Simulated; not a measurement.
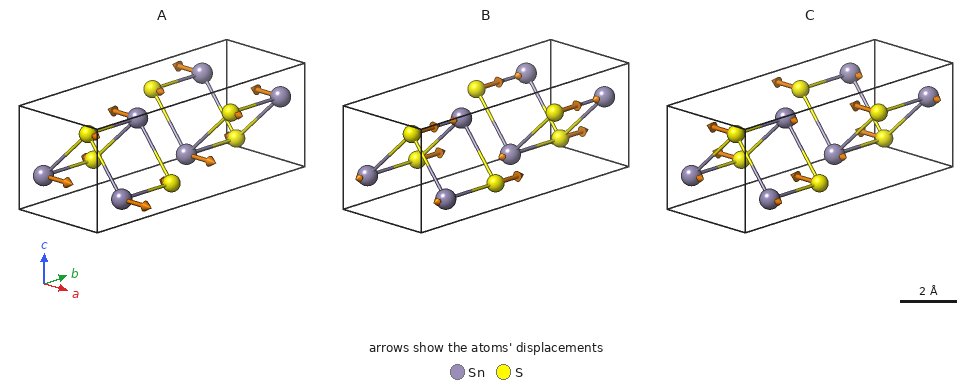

Modes of a crystal of SnS relaxed at 8 GPa, space group Cmcm (No. 63), at the zone centre. Displacements are drawn as orange arrows; their common scale and sign are arbitrary. A ball-and-stick model of the conventional cell (2 times the calculation's cell), seen from a free direction. Lengths and directions refer to the drawn axes.

Level of theory: DFT PBE+D3(BJ), scalar-relativistic, plane waves, PAW.

Question: Which are infrared-active and which Raman-active?

Answer: A is B₁g, Raman-active by symmetry (33 cm⁻¹). B is B₂u, infrared-active by symmetry (203 cm⁻¹). C is B₃u, infrared-active by symmetry (123 cm⁻¹). The crystal has a centre of inversion, so no mode is both. In a metal the free carriers screen the infrared response.

The PBE+D3(BJ) phonon run behind this took 80 s of wall time on 2 threads of AMD EPYC 9R45 (Zen 5), with a peak memory of 2.3 GiB. The host was shared, and the program was a development build.
